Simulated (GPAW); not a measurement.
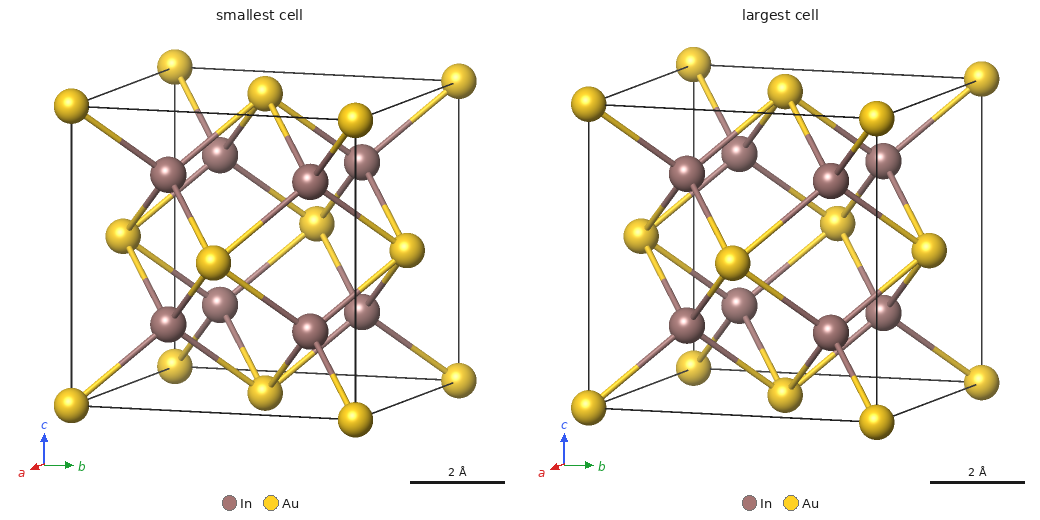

In₂Au, fluorite (CaF₂ type), space group Fm-3m (No. 225), relaxed (cell and atoms, zero pressure) with five choices of dispersion term on top of PBEsol; the smallest and the largest of the relaxed conventional cells are drawn to one scale (sticks follow a distance rule). The start was a structure as deposited in the Crystallography Open Database.

Alike in all runs: GPAW 26.7.0; functional PBEsol; potentials PAW data sets generated in the run's folder for this functional; cutoff 600 eV; k mesh 7 × 7 × 7 on the run's cell of 3 atoms; occupations fermi-dirac, width 0.05 eV; no spin polarisation; no spin-orbit coupling. All runs are metallic.

| level | volume (Å³/atom) | a (Å) |
| --- | --- | --- |
| none | ? | ? |
| D3(BJ)-ATM | 22.41 | 6.454 |
| D3(BJ) | 22.31 | 6.445 |
| D3 | 22.58 | 6.471 |
| D4 | 22.71 | 6.483 |

Question: Fill in the row of none.

Answer: Volume 23.28 Å³/atom; a 6.537 Å. That is the largest volume of all.

Question: Order the levels by the relaxed volume, smallest first.

Answer: D3(BJ) (22.31 Å³/atom), D3(BJ)-ATM (22.41 Å³/atom), D3 (22.58 Å³/atom), D4 (22.71 Å³/atom), none (23.28 Å³/atom). Rows within a few tenths of a per cent can't be told apart.

Caveat: later steps reuse the first step's grids; pairwise dispersion terms can overbind metals strongly; spin-orbit coupling is left out, which matters for Au, if less for volumes and forces than for levels.

Cost: 5 timed runs behind this (inputs of 3 atoms) took 1.9 to 3.3 min of wall time each (median 2.1 min), on one thread of Intel Xeon Platinum 8488C (Sapphire Rapids). Among them: PBEsol cell relaxation, 1.9 min; PBEsol+D3 cell relaxation, 2.1 min; PBEsol+D3(BJ) cell relaxation, 2.7 min; PBEsol+D4 cell relaxation, 3.3 min. The times give a sense of scale, and aren't a controlled comparison. The hosts were shared with other jobs, which can slow a run.
